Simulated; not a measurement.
Here is a crystal structure:

```cif
data_structure
_symmetry_space_group_name_H-M 'P 1'
_symmetry_Int_Tables_number 1
_cell_length_a 5.9771
_cell_length_b 5.9771
_cell_length_c 9.0309
_cell_angle_alpha 90.000
_cell_angle_beta 90.000
_cell_angle_gamma 90.000
_cell_volume 322.64
loop_
_atom_site_label
_atom_site_type_symbol
_atom_site_fract_x
_atom_site_fract_y
_atom_site_fract_z
_atom_site_occupancy
W1 W 0.00000 0.00000 0.00000 1
S1 S 0.71652 0.28348 0.36379 1
S2 S 0.21652 0.21652 0.13621 1
S3 S 0.28348 0.71652 0.36379 1
S4 S 0.78348 0.78348 0.13621 1
W2 W 0.50000 0.50000 0.50000 1
S5 S 0.21652 0.78348 0.86379 1
S6 S 0.71652 0.71652 0.63621 1
S7 S 0.78348 0.21652 0.86379 1
S8 S 0.28348 0.28348 0.63621 1
```

### What would you see if this were drawn?

The material is WS₄. The symmetry is that of I-42m (No. 121), on a body-centred tetragonal lattice. Cell content 2 W, 8 S; Z = 2. W is coordinated by four S in a tetrahedral arrangement at 2.21 Å. S is linked to one W at 2.21 Å. The bonds build separate WS4 groups.

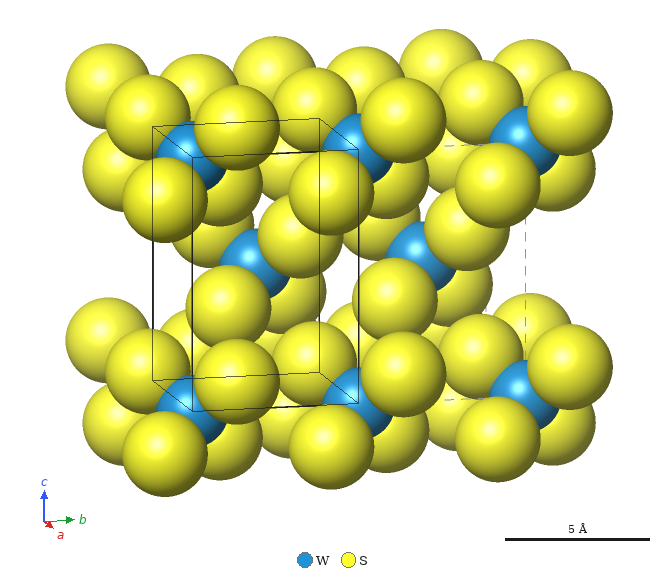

We look at a space-filling model of the crystal slightly off an axis. One conventional unit cell is drawn solid; the view covers 1×2×1 cells. Finite groups of bonded atoms are drawn whole.

Starting structure: a structure based on an entry of the Materials Project. Earlier steps of the study may have refined or changed the cell and positions. An electronic-structure calculation with the program was run on it.

The PBE+D3(BJ) single point behind this (5 atoms in its input) took 9 s (wall time) on 2 threads of Arm Neoverse V1, with a peak memory of 0.44 GiB. The command was `dft run input.yaml --threads 2 --pin off --max-ram 5120MiB --backend cpu --events-out ev --progress --plain --runs-dir out`. The host was shared, so the time is rough. The program was a development build.
